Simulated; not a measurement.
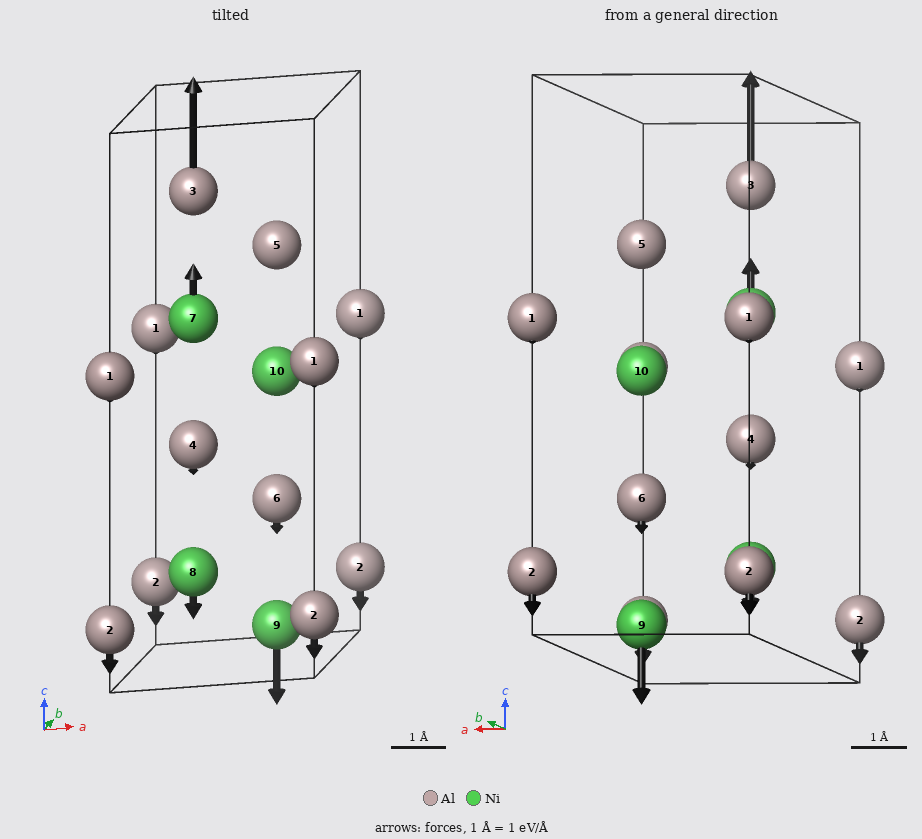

We look at a spheres-only model of the crystal slightly off an axis and from a general direction. The simulation cell is drawn as a box. The arrows are the computed forces on the atoms.

System: Al₃Ni₂. Calculation details: DFT PBEsol, scalar-relativistic, plane waves, PAW; plane waves up to 420 eV, k-mesh 13×13×5, Gaussian smearing of 0.15 eV, no spin polarisation (a spin-restricted run, not always the ground state).

**Are the atoms in equilibrium?**

No. The atoms still feel forces of up to about 1.8 eV/Å, far above a usual threshold of 0.01 to 0.03 eV/Å.

**On which atom is the force largest?**

Al3, about 1.8 eV/Å.

The structure comes from a structure listed in the Materials Project. The crystal was then opened or pressed together across a cut. It went into a calculation with the program.

Cost: the PBEsol single point behind this (10 atoms in its input) took 35 s of wall time on 2 threads of Arm Neoverse V2, with a peak memory of 0.74 GiB. The host was shared with other jobs. The program was a development build.
